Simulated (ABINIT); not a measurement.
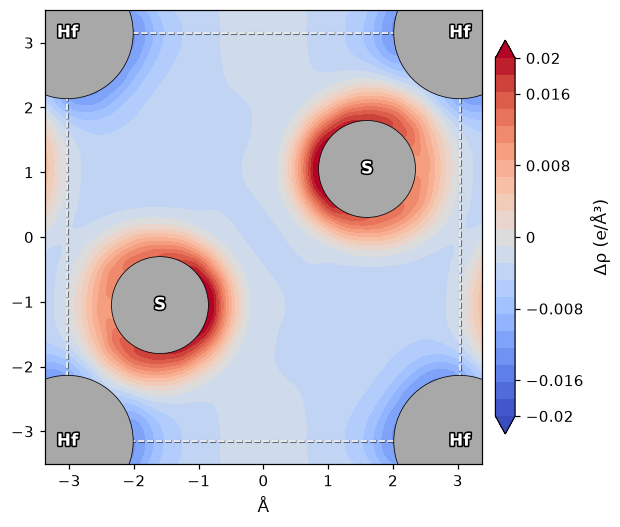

HfS2. Difference of the valence pseudo-densities of two functionals at the same geometry, on the (110) plane of the calculation cell: one of AM05 and OLYP less the other.

Both computed with ABINIT (plane waves, PAW), on the same k-point mesh. Grey discs cover the atomic cores.

```cif
data_structure
_symmetry_space_group_name_H-M 'P 1'
_symmetry_Int_Tables_number 1
_cell_length_a 3.6397
_cell_length_b 3.6397
_cell_length_c 6.0556
_cell_angle_alpha 90.000
_cell_angle_beta 90.000
_cell_angle_gamma 120.000
_cell_volume 69.47
loop_
_atom_site_label
_atom_site_type_symbol
_atom_site_fract_x
_atom_site_fract_y
_atom_site_fract_z
_atom_site_occupancy
Hf1 Hf 0.00000 0.00000 0.00000 1
S1 S 0.33333 0.66667 0.23605 1
S2 S 0.66667 0.33333 0.76395 1
```

Which was subtracted from which, and what does the map show?

It is OLYP less AM05. Against AM05, OLYP gives less density around Hf (−0.007 e/Å³ on average at 1.2 Å from the nucleus), more density around S (+0.013 e/Å³ on average at 0.9 Å from the nucleus) and less density in the space between the atoms (−0.003 e/Å³ on average).

Wall times with 3 atoms in the input: AM05 band structure, 1.9 min; OLYP band structure, 2 min. They ran on one thread of Arm Neoverse V1. Launch command: `abinit run.abi > log 2>&1`. The times give a sense of scale, and aren't a controlled comparison. The hosts were shared with other jobs, which can slow a run.
